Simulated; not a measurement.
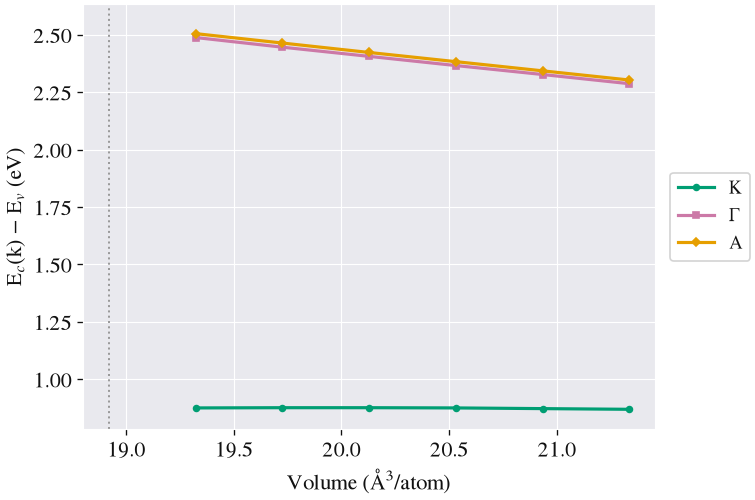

Lowest conduction level at each named k point, counted from the valence-band top at Γ. One run is left out (dotted line).

System: MoSe₂, space group P6_3/mmc (No. 194), 6 atoms in the cell. The cell is scaled at fixed shape and fractional positions. At 20.13 Å³/atom, a = 3.288 Å, c = 12.900 Å (hexagonal axes). Level of theory: PBEsol, built-in PAW, no spin polarisation, no spin-orbit coupling, 9×9×2 k mesh, 420 eV cutoff, Fermi-Dirac smearing of 0.05 eV.

```csv
volume,K (eV),Γ (eV),A (eV)
19.32 Å³/atom,0.88,2.49,2.50
19.73 Å³/atom,0.88,2.45,2.46
20.13 Å³/atom,0.88,2.41,2.42
20.53 Å³/atom,0.88,2.37,2.38
20.93 Å³/atom,0.87,2.33,2.34
21.34 Å³/atom,0.87,2.29,2.30
```

**Fill in the row for 18.92 Å³/atom.**

Fits through the other points against the logarithm of the volume give 0.88 eV at K, 2.53 eV at Γ and 2.55 eV at A (straight lines). The run itself gives 0.87, 2.53 and 2.55 eV, within 0.01 eV of the estimates.

**What are the deformation potentials dE/d ln V?**

Straight lines against ln V have slopes of 0.0 eV at K, −2.0 eV at Γ and −2.0 eV at A.

The cell's inner coordinates are idealised or old. Spin-orbit coupling is left out, which matters for Mo and Se. The PAW data sets were made with another functional. LDA, GGA and most meta-GGA functionals understate gaps. This functional lacks dispersion, which binds the layers, so the pressure across them comes out too large. A mesh with an odd division misses points of the zone boundary, where a smaller gap can lie.

Wall time of the runs with 6 atoms in the input: PBEsol single point (6 runs), 7.4 to 11 s each on one thread of Intel Xeon at 2.3 GHz; PBEsol band structure, 30 s on 2 threads of Intel Xeon at 2.5 GHz (Skylake/Cascade Lake). Launch command of the longest: `dft run input.yaml --threads 2 --pin off --max-ram 5632MiB --backend cpu --events-out ev --progress --plain --runs-dir out`. Each time covers all that its run computed. The hosts were shared with other jobs. The program was a development build.
